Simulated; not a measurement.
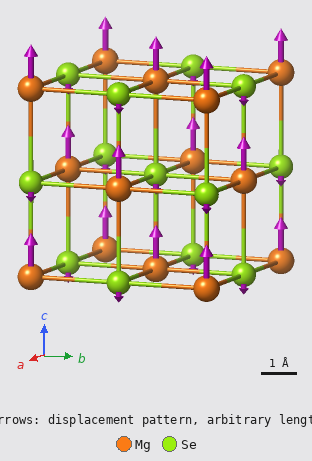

One vibrational mode of solid MgSe at the zone centre. The purple arrows give the relative displacements of the atoms. Style: ball-and-stick. Shown: the conventional cell (4 times the calculation's cell), slightly off an axis. Lengths and directions refer to the drawn axes.

The calculation used an electronic-structure code, DFT PBE, scalar-relativistic, plane waves, PAW.

Input file:
```yaml
crystal:
  lattice:
    - [0.0, 2.7540709726, 2.7540709726]
    - [2.7540709726, 0.0, 2.7540709726]
    - [2.7540709726, 2.7540709726, 0.0]
  atoms:
    - { symbol: Mg, position: [0.0, 0.0, 0.0] }
    - { symbol: Se, position: [0.5, 0.5, 0.5] }
basis:
  ecutwfc: 420
kpoints:
  mp_grid: { grid: [8, 8, 8] }
hamiltonian:
  xc: pbe
scf:
  occupations: { method: fixed }
output:
  eigenvalues: true
phonons:
  method: dfpt
  dielectric: true
  rigid_motions: translations
  eigenvectors: true
  qmesh: [4, 4, 4]
  temperatures: { t_max: 1000, t_step: 100 }
  qpath:
    path:
      - [[0.0, 0.0, 0.0], [0.5, 0.0, 0.5], [0.625, 0.25, 0.625]]
      - [[0.375, 0.375, 0.75], [0.0, 0.0, 0.0], [0.5, 0.5, 0.5], [0.5, 0.25, 0.75], [0.5, 0.0, 0.5]]
    npoints: 8
```

Run as
```bash
dft run input.yaml --threads 1 --pin off --max-ram 2560MiB --backend cpu --events-out ev --progress --plain --runs-dir out
```

Frequencies are those without the non-analytic (LO–TO) term.

What mode is this, and where does it lie in the spectrum?

This is the T₁u mode (triply degenerate; one member of the set is drawn) at 172 cm⁻¹, the only optical level, infrared-active by symmetry. The Mg sublattice moves against the Se sublattice, along c; it stretches short Mg–Se bonds (2.75 Å); the kinetic energy is shared as Mg 76 %, Se 24 %. Its infrared intensity is 23 (D/Å)²/amu for the set. The value is the transverse one; the longitudinal partner lies at 298 cm⁻¹.

The PBE phonon run behind this needed 3.7 min of wall time on one thread of AMD EPYC 9B14 (Zen 4), with a peak memory of 1.1 GiB. The host was shared, so the time is rough. The program was a development build.
